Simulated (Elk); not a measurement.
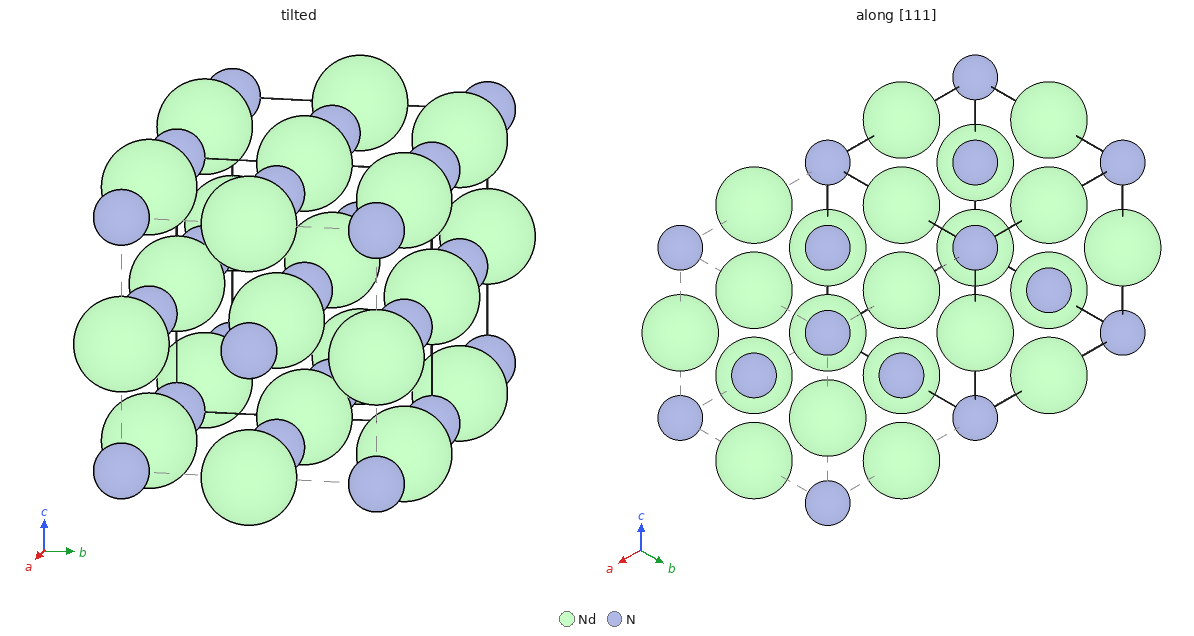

Spheres-only representation of a periodic structure, projected slightly off an axis and along [111]. A block of 2×1×1 cells is shown, with one conventional unit cell in solid outline.

- Its composition is NdN.
- The atoms follow space group Fm-3m (No. 225); the Bravais lattice is face-centred cubic.
- It adopts the structure known as rock salt (NaCl type).
- It has 8 atoms to the cell (4 Nd, 4 N).
- Nd bonds to six N in an octahedral arrangement. The N atoms are each bonded to six Nd in an octahedral arrangement.

Starting structure: a structure as deposited in the Crystallography Open Database. Earlier steps of the study may have refined or changed the cell and positions. Elk was used for an electronic-structure calculation on it.

The Elk run behind this (2 atoms in its input) needed 63 s on one thread (processor not recorded).
